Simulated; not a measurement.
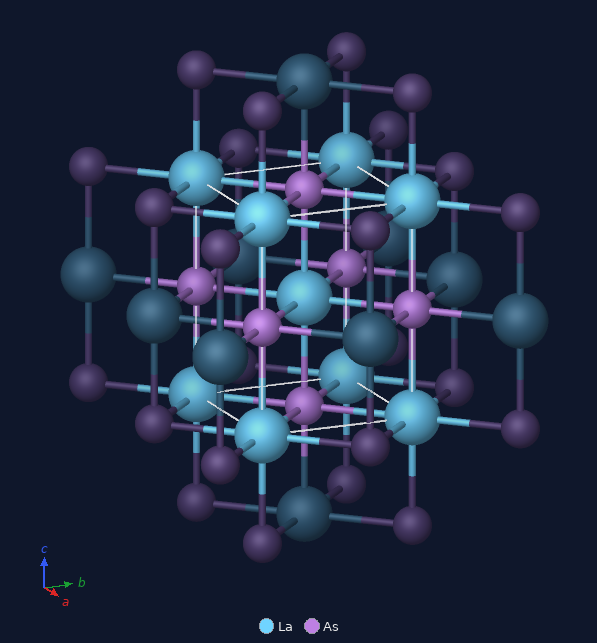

Ball-and-stick drawing of the structure, looking slightly off an axis. Lines trace the edges of the conventional unit cell. Bonds that leave the box are completed with the atoms at their other ends, in fainter colours. Cell: a = 4.427 Å, b = 4.427 Å, c = 6.074 Å, α = 90.00°, β = 90.00°, γ = 90.00°.

The material is LaAs. The space group is I4/mmm (No. 139); the lattice is body-centred tetragonal. There are 4 atoms in the cell: 2 La, 2 As. Each La atom is coordinated by six As in an octahedral arrangement at about 3.0 to 3.1 Å. Each As atom has six La in an octahedral arrangement at about 3.0 to 3.1 Å around it. The bonds build a three-dimensional framework.

Source of the structure: a structure listed in the Materials Project. The cell was then strained or its atoms displaced on purpose. It went into a calculation with the program.

Timing: the run behind this (2 atoms in its input) needed 27 s of wall time on one thread (processor not recorded). Launch command: `dft run input.yaml --threads 1 --pin off --max-ram 2048MiB --backend cpu --events-out ev --progress --plain --runs-dir out`. The program was a development build.
